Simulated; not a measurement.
CoPdO2

```xyz
8
Lattice="-1.4311 2.4787 0.0000 -4.2932 -2.4787 0.0000 1.4311 0.8262 5.9456" Properties=species:S:1:pos:R:3 pbc="T T T"
Co    0.0000    1.6524    2.9728
Co   -1.4311   -0.8262    2.9728
Pd   -2.8621    0.0000    0.0000
Pd    0.0000    0.0000    0.0000
O    -2.8621    0.0000    2.0127
O     0.0000    0.0000    2.0127
O    -1.4311    0.8262    3.9329
O    -2.8621   -1.6524    3.9329
```

Space group R-3m; computed without spin polarisation.

Theory: DFT PBE, scalar-relativistic, plane waves, PAW.

Core electrons are frozen (PAW), and the valence fields are smoothed inside the atomic spheres.

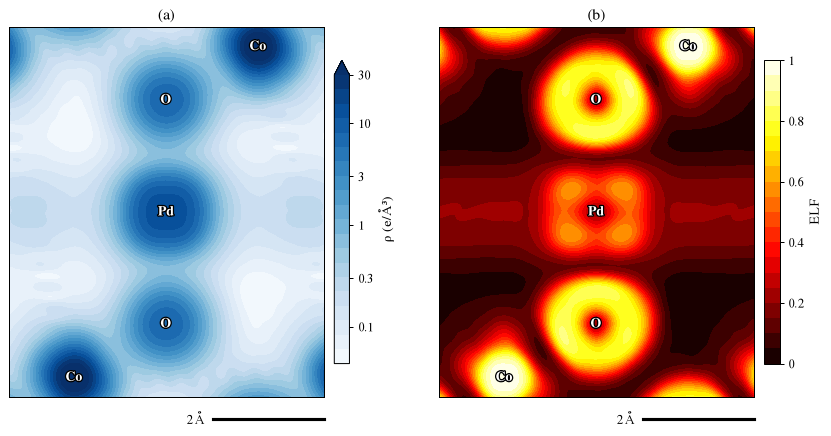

Figure 1. (a) valence pseudo-density; (b) electron localisation function on the (100) plane of the calculation cell.

Question: Interpret the plot.

Answer: The section cuts through Co, Pd and O sites. Co–O (1.91 Å): ρ at the midpoint is about 0.72 e/Å³; the ELF peaks at about 0.85 in the valence shell of O, 0.6 Å from its nucleus, and is about 0.20 at the midpoint; no shared electron pair shows on this line. Pd–O (2.01 Å): ρ is about 0.75 e/Å³ halfway; the ELF peaks at about 0.85 in the valence shell of O, 0.6 Å from its nucleus, and is about 0.15 at the midpoint; no shared electron pair shows on this line. Between the atoms the lowest density in this plane is 0.04 e/Å³. The features right at Co and Pd lie inside the PAW spheres, where the map follows smoothed inner orbitals and isn't to be read closely.

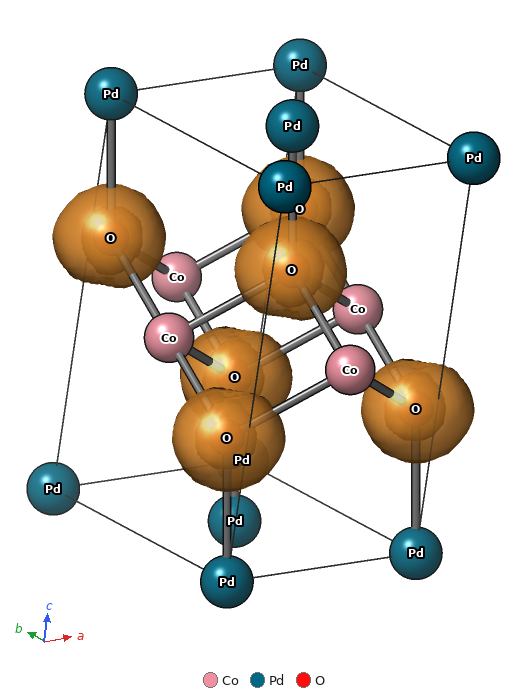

Figure 2. Isosurface of the electron localisation function at 0.75 (orange), seen slightly off an axis. Core shells and regions of very low density are left out. Sticks mark near contacts.

Question: Where are the electrons localised?

Answer: The ELF exceeds this value in four regions wrapped around O (the valence shell of each), counted in one cell of 8 atoms. Regions shared between cells count once.

Question: Does the calculation make it a metal, or give it a gap?

Answer: It has no gap at the Fermi level in this calculation; for some compounds with open d or f shells that is a failure of the functional, or of the magnetic order tried, and not a property.

Run time: the PBE single point behind this (8 atoms in its input) took 8.7 s on 2 threads of AMD EPYC 9R45 (Zen 5), with a peak memory of 0.87 GiB. Command: `dft run input.yaml --threads 2 --pin off --max-ram 5120MiB --backend cpu --events-out ev --progress --plain --runs-dir out`. The host was shared with other jobs. The program was a development build.
